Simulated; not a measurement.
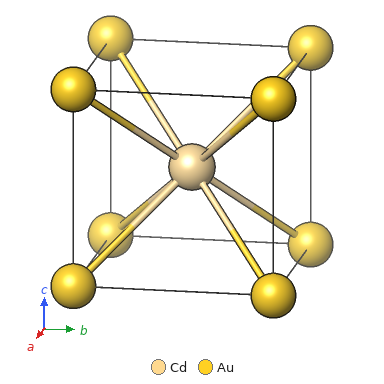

System: CdAu, space group Pm-3m (No. 221). The picture shows the cell.

The given structure:
```xyz
2
Lattice="3.3400 0.0000 0.0000 0.0000 3.3400 0.0000 0.0000 0.0000 3.3400" Properties=species:S:1:pos:R:3 pbc="T T T"
Cd    1.6700    1.6700    1.6700
Au    0.0000    0.0000    0.0000
```

Calculation: all atoms of one element of a crystal moved along a line, all else fixed, by plane-wave density functional theory with PAW datasets, free energies less that of the undisturbed cell; scalar-relativistic. Level: r2SCAN, no spin polarisation.

- wave cutoff: 500 eV
- k mesh: 14×14×14
- occupations: Gaussian
- smearing width: 0.15 eV
- k shift: (0, 0, 0) (mesh steps)
- start: as given
- moved element: Au
- direction: (0, 1, 0) (Cartesian unit vector)

The points at displacement −0.375, −0.125, 0.25 and 0.5 follow from computed ones by symmetry.

What does the calculation give for the energy change and force along the direction (sum over moved atoms) against displacement? The displacement takes the values −0.5000, −0.3750, −0.2500, −0.1250, 0.0000, 0.0625, 0.1250, 0.1875, 0.2500, 0.3125, 0.3750, 0.4375, 0.5000 Å.

The energy rises on both sides of the starting structure, which is therefore the lowest of these points. The energy change is 0.4450 eV/cell at displacement −0.5000 Å and 0.4450 eV/cell at 0.5000 Å; the lowest computed point is at displacement 0.0000 Å (0.0000 eV/cell). The force along the direction (sum over moved atoms) falls from 1.76 eV/Å at displacement −0.5000 Å to −1.76 eV/Å at 0.5000 Å, and changes sign near 0.00 Å. The harmonic force constant k (E = k x²/2 near the start) is 3.61 eV/Å².

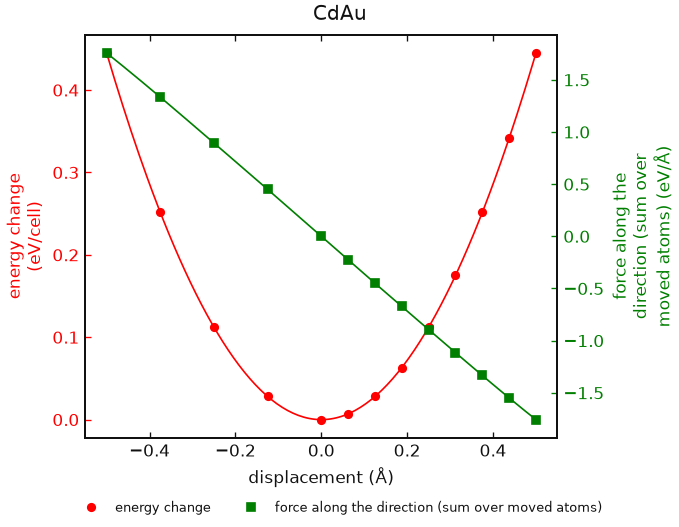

Keep in mind: reference crystal is not relaxed.

Cost: 9 of the runs behind this (r2SCAN single point; inputs of 2 atoms) needed 22 to 47 s of wall time each (median 29 s), on one thread of Arm Neoverse V1 or virtual AMD Turin (Zen 5). Launch command: `dft run input.yaml --threads 1 --pin off --max-ram 2560MiB --backend cpu --events-out ev --progress --plain --runs-dir out`. The hosts were shared with other jobs. The program was a development build.
